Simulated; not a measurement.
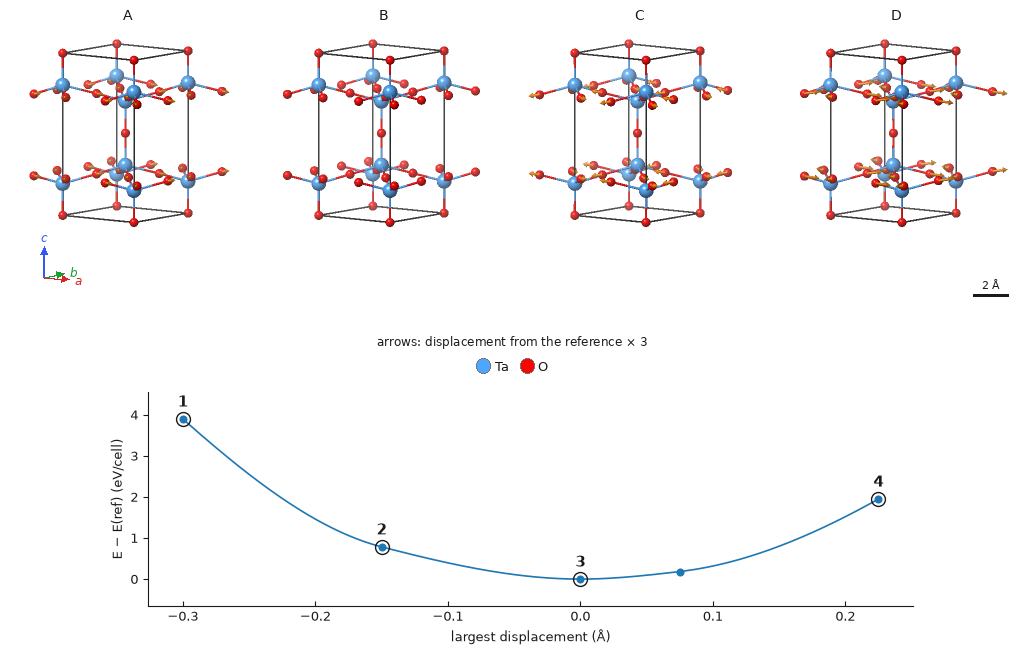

Energy scan for a crystal of Ta2O5 (I4/mmm), in which a normal mode at the zone centre (one arbitrary combination within a set of 2 degenerate modes) is frozen in with the cell fixed, the amplitude being the largest displacement of an atom. The frames are shuffled; the numbered points of the plot belong to them. Style: ball-and-stick. Shown: the conventional cell (2 times the calculation's cell), from a free direction. Orange arrows: displacements from the reference. Lengths and directions refer to the drawn axes.

All numbers below come from an electronic-structure code, DFT PBEsol, scalar-relativistic, plane waves, PAW. Settings: plane-wave cutoff 420 eV; k-point mesh 8 × 8 × 8; occupations gaussian; smearing width 0.05 eV; no spin polarisation. Energies (free energies at the smearing named) are counted from the relaxed crystal.

**Which frame belongs to which numbered point?**

Point 1 is frame D (the amplitude −0.30 Å, 3.90 eV/cell); 2 is frame A (the amplitude −0.15 Å, 0.79 eV/cell); 3 is frame B (the amplitude 0.00 Å, 0.00 eV/cell); 4 is frame C (the amplitude 0.225 Å, 1.95 eV/cell). The harmonic wavenumber of the mode is 616 cm⁻¹, a stable vibration. Of the computed points the lowest is at the amplitude 0.00 Å, 0.00 eV/cell. The end points stand at 3.90 eV/cell (−0.30 Å) and 1.95 eV/cell (0.225 Å). At the highest point the shortest interatomic distance is 1.62 Å, against 1.88 Å in the reference.

Wall time of the runs, where recorded: PBEsol single point (5 runs, 7 atoms), 20 to 32 s each; PBEsol phonon run, 5 min. They ran on 2 threads of Arm Neoverse N1 or Arm Neoverse V2. Launch command: `dft run input.yaml --threads 2 --pin off --max-ram 5120MiB --backend cpu --events-out ev --progress --plain --runs-dir out`. The times give a sense of scale, and aren't a controlled comparison. The hosts were shared, and the program was a development build.
